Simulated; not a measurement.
Consider this structure.

```cif
data_structure
_symmetry_space_group_name_H-M 'R 3 m :H'
_symmetry_Int_Tables_number 160
_cell_length_a 4.1267
_cell_length_b 4.1267
_cell_length_c 19.2518
_cell_angle_alpha 90.000
_cell_angle_beta 90.000
_cell_angle_gamma 120.000
_cell_volume 283.93
loop_
_atom_site_label
_atom_site_type_symbol
_atom_site_symmetry_multiplicity
_atom_site_Wyckoff_symbol
_atom_site_fract_x
_atom_site_fract_y
_atom_site_fract_z
_atom_site_occupancy
Ga1 Ga 3 a 0.00000 0.00000 0.00244 1
Ga2 Ga 3 a 0.33333 0.66667 0.16418 1
P1 P 3 a 0.33333 0.66667 0.04165 1
As1 As 3 a 0.66667 0.33333 0.20840 1
```

> Give a crystallographic description of this input.

The structure is one of Ga$_{2}$AsP. Its lattice is rhombohedral (trigonal R), its space group R3m (No. 160). In the cell are 6 Ga, 3 As, 3 P, which makes 3 formula units. About every P there are four Ga in a tetrahedral arrangement at 2.36 to 2.50 Å. Each As atom has four Ga in a tetrahedral arrangement at 2.45 to 2.53 Å around it. Ga takes two kinds of site: 3a with three P and one As in a tetrahedral arrangement (2.50 Å to P, 2.45 Å to As); 3a with three As and one P in a distorted tetrahedral arrangement (2.53 Å to As, 2.36 Å to P). The bonds build a three-dimensional framework.

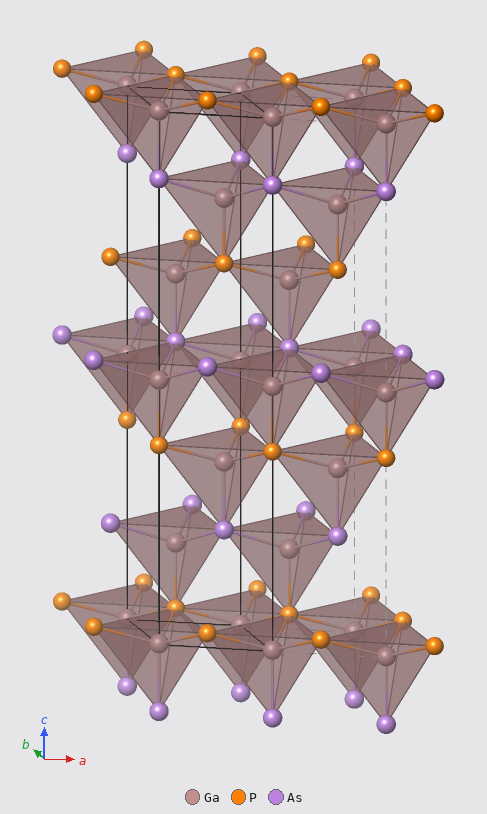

The crystal in a polyhedral representation, seen slightly off an axis. The solid frame is a single conventional unit cell within a 2×1×1 block. Some atoms of the next cells are drawn as well.

Its origin is a structure listed in the Materials Project. The cell was then strained or its atoms displaced on purpose. The program was used for an electronic-structure calculation on it.

At this level of theory the cell isn't at rest (stretched, at -8 GPa), so its distances can differ from those at equilibrium, the more so the softer the solid.

Cost: the LDA single point behind this (4 atoms in its input) took 95 s of wall time on one thread of AMD EPYC (Zen 3), with a peak memory of 0.64 GiB. Launch command: `dft run input.yaml --threads 1 --pin off --max-ram 2560MiB --backend cpu --events-out ev --progress --plain --runs-dir out`. The host was shared, and the program was a development build.
